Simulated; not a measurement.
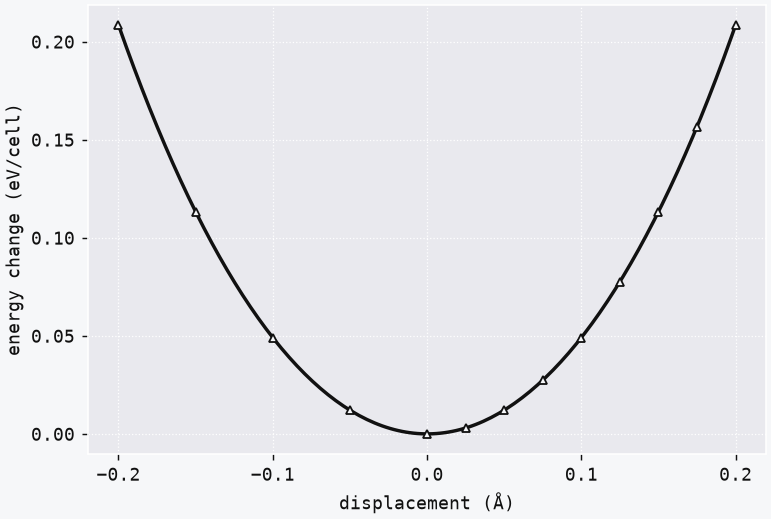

Plotted: energy change against displacement.

Method: all atoms of one element of a crystal moved along a line, all else fixed, by plane-wave density functional theory with PAW datasets, free energies less that of the undisturbed cell, pressure positive in compression; scalar-relativistic. Level: PBE, no spin polarisation.

For which of these solids was it computed?
A. CdTe, F-43m (No. 216), 36.2 Å³/atom, moved element Te, direction [0.70711, 0.70711, 0.0]
B. W₃N₄, Pm-3m (No. 221), 10.7 Å³/atom, moved element W, direction [0.0, 1.0, 0.0]
C. SnO, P4/nmm (No. 129), 17.5 Å³/atom, moved element Sn, direction [0.0, -0.85495, -0.51872]

Answer. C, SnO: energy change from 0.0000 eV/cell to 0.2085 eV/cell. The others give: W₃N₄, energy change from 0.00 eV/cell to 6.54 eV/cell; CdTe, energy change from 0.0000 eV/cell to 0.0188 eV/cell.

For SnO, limits of the calculation: reference crystal is not relaxed.

For W₃N₄, limits of the calculation: atoms far too close at some points of the scan.

Run times: 24 of the runs behind this (PBE single point; inputs of 2 to 7 atoms) took 7 to 65 s of wall time each (median 45 s), on 1 to 2 threads of various Intel Xeon processors. The hosts were shared, so the times are rough. The program was a development build.
